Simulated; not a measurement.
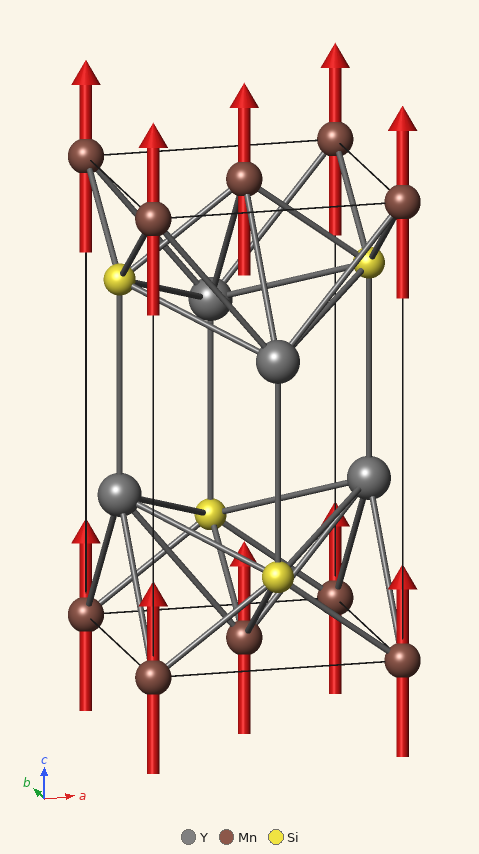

Ball-and-stick representation of a periodic structure, projected slightly off an axis. The parallelepiped is the simulation cell. Arrows are the site magnetic moments above 0.25 μB (those induced on non-metal atoms are left out); longer means larger, and red and blue are up and down (without spin-orbit coupling the axis itself is arbitrary).

This is the state reached for YMnSi. Method used: unnamed code, DFT PBE, scalar-relativistic, plane waves, PAW. It ran with an energy cutoff of 420 eV, 10×10×6 k-mesh, Gaussian smearing of 0.1 eV, collinear spins.

Question: What do the arrows say about the order?

Answer: Ferromagnetic (within this cell). Site moments: 2 Mn +2.0 μB. The net spin moment of the whole cell is 3.8 μB.

The cell started as a structure listed in the Materials Project. It was relaxed with the program, DFT PBE, scalar-relativistic, plane waves, PAW.

Run time: the PBE cell relaxation behind this (6 atoms in its input) needed 6.8 min on one thread of Arm Neoverse V1, with a peak memory of 0.77 GiB. The host was shared, so the time is rough. The program was a development build.
